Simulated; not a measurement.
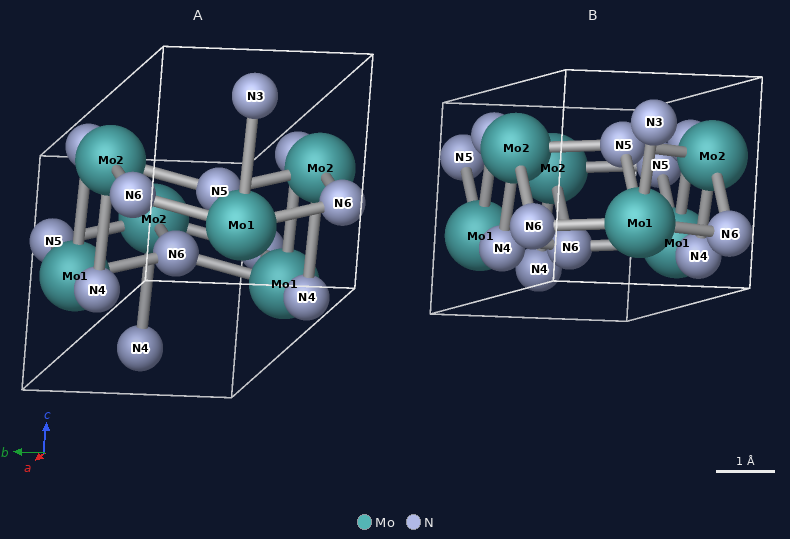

Two geometries of a crystal of MoN$_{2}$ (set up in C2/m), drawn at one scale. One is the start of a relaxation, the other its converged end. Style: ball-and-stick. Shown: the conventional cell (2 times the calculation's cell), from a free direction. Lengths and directions refer to the drawn axes.

Computed with Kohn-Sham DFT of a periodic cell, PBEsol, built-in PAW. (plane-wave cutoff 420 eV; k-point mesh 8 × 8 × 7; occupations fermi-dirac; smearing width 0.05 eV; no spin polarisation; cell and atoms relaxed; force threshold 0.01 eV/Å; at most 40 steps)

### Which geometry has the lower energy?

Structure B is the relaxed one. The run lets cell and atoms move. Over 23 accepted moves (30 points after the start) the energy falls by 58.0 meV per atom. Largest force component: 0.46 eV/Å at the start, 0.0014 eV/Å at the end. Pressure: −9.65 GPa at the start and 0.01 GPa at the end. The line search rejected the trial steps at points 6, 16, 24, 26 of the run, counted from 0. At 3 points the geometry stayed and the basis and grid were re-selected for the new cell (energy shift of 2.5 meV per atom at most each time). The largest moves relative to the cell, 0.70 Å, are those of N5 and N6. N6 goes roughly along [1 0 −3]. Largest moves by element: N 0.70 Å, Mo 0.10 Å. The volume changes by −10.8 %, with a 10.729 → 10.792 Å (+0.6 %), b 3.738 → 3.505 Å (−6.2 %), c 4.185 → 3.720 Å (−11.1 %), β 112.3° → 99.9°. Some distances before and after: Mo1–Mo2 2.834 → 3.270 Å, Mo1–N3 2.398 → 1.979 Å, Mo1–N3 (another image) 1.835 → 2.001 Å, Mo1–N5 2.156 → 2.212 Å. Bond angles that change, for instance: N4–Mo2–N6 104.2° → 142.0°, Mo2–N4–Mo2 162.5° → 138.4°, N4–Mo2–N4 162.5° → 138.4°. The space group stays C2/m (No. 12). Cost: 4.9 min on 2 threads of Arm Neoverse V2 (shared host), peak memory 0.53 GiB.
